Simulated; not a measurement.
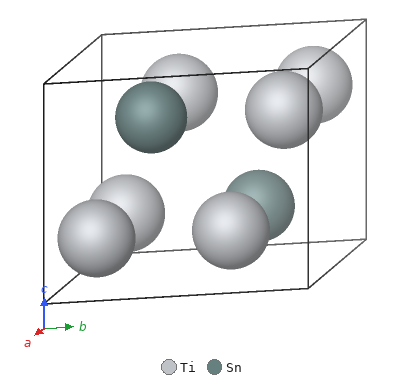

A spheres-only rendering, viewed slightly off an axis. The conventional unit cell is outlined; an atom on or near a face, edge or corner is repeated at each equivalent position.

Ti3Sn, space group P6_3/mmc (No. 194), a = 5.917 Å, b = 5.917 Å, c = 4.760 Å, α = 90.00°, β = 90.00°, γ = 120.00°. Starting structure: a structure listed in the Materials Project. Earlier steps of the study may have refined or changed the cell and positions. A calculation with the program used it as input.

This one geometry was computed with an electronic-structure code (DFT, plane waves, PAW) at four levels of theory: r2SCAN, PBEsol, PBE and PBE with spin-orbit coupling.

**Which level gives the highest pressure at this volume, and what does that say about its equilibrium volume?**

Highest: PBE (0.0 GPa) and PBE with spin-orbit coupling (0.0 GPa), which points to the largest equilibrium volume. Lowest, with the smallest volume: PBEsol (-4.5 GPa). Levels within 0.5 GPa of each other can't be told apart.

**How does the band gap change with the level of theory?**

All levels give a metal.

**Collect the results in a table.**

| level | cutoff (eV) | k-mesh of the run's cell | gap (eV) | pressure (GPa) |
| --- | --- | --- | --- | --- |
| r2SCAN | 500 | 6×6×8 | metal | -1.4 |
| PBEsol | 420 | 6×6×8 | metal | -4.5 |
| PBE | 420 | 6×6×8 | metal | 0.0 |
| PBE with spin-orbit coupling | 420 | 6×6×8 | metal | 0.0 |

Gaps are taken on the k-mesh, the band path or extra points of each run.

Wall time of the runs with 8 atoms in the input: PBEsol single point, 58 s; PBE single point, 61 s; r2SCAN single point, 89 s; PBE single point with spin-orbit coupling, 4.2 min. They ran on 2 threads of Arm Neoverse V2. Launch command: `dft run input.yaml --threads 2 --pin off --max-ram 5120MiB --backend cpu --events-out ev --progress --plain --runs-dir out`. This isn't a like-for-like benchmark. The hosts were shared, so the times are rough. The program was a development build.
